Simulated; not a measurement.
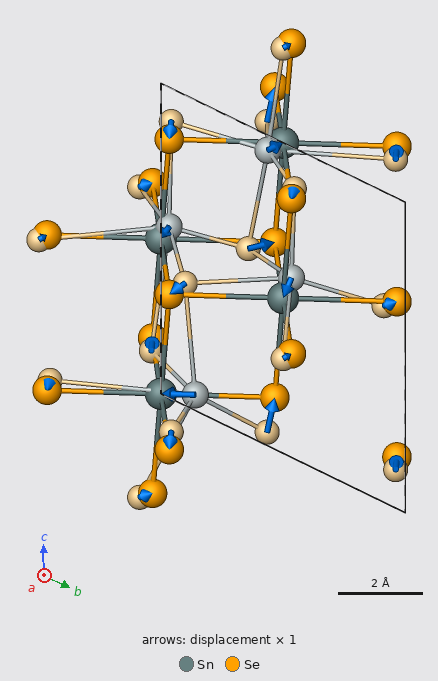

A relaxation of a crystal of SnSe₂ (set up in P1). The starting structure is drawn faded, the final one solid; blue arrows show the displacements, at their true length.

The picture is a ball-and-stick view of the cell of the calculation, seen along the a axis.

Case: all atoms moved at random, sigma 0.4 Å for each component; relaxed back.

The calculation used DFT PBE+D3(BJ), scalar-relativistic, plane waves, PAW. Set-up: plane-wave cutoff 420 eV; k-point mesh 4 × 4 × 4; occupations gaussian; smearing width 0.03 eV; no spin polarisation; cell and atoms relaxed; force threshold 0.01 eV/Å; at most 80 steps.

What happened in the run?

Answer. Over 9 accepted moves (11 points after the start) the energy falls by 1981 meV per atom. Largest force component: 25 eV/Å at the start, 0.0014 eV/Å at the end. Pressure: 35.36 GPa at the start and 0.01 GPa at the end. At 2 points the geometry stayed and the basis and grid were re-selected for the new cell (energy shift of less than 0.05 meV per atom at most each time). The largest move is that of a Sn atom, 0.92 Å along [−3 −3 −1]. By element the largest moves are Sn 0.92 Å, Se 0.89 Å. The lattice vectors keep their values. Among the contacts that change: Se–Sn 4.035 → 2.730 Å, Se–Se 2.809 → 3.882 Å, Se–Se 2.921 → 3.882 Å, Se–Sn 1.826 → 2.730 Å. New near contacts form, among them: Se–Sn (4.03 → 2.73 Å). Bond angles that change, for instance: Se–Sn–Se 137.4° → 180.0°, Se–Sn–Se 124.5° → 89.4°, Se–Sn–Se 125.6° → 90.6°. The space group (tolerance 0.01 Å) goes from P1 (No. 1) to P-3m1 (No. 164).

Run time: a run of the PBE+D3(BJ) cell relaxation behind this (12 atoms in its input) took 17 min of wall time on 2 threads of Arm Neoverse V2, with a peak memory of 1.2 GiB. Command: `dft run input.yaml --threads 2 --pin off --max-ram 5120MiB --backend cpu --events-out ev --progress --plain --runs-dir out`. The host was shared, so the time is rough. The program was a development build.
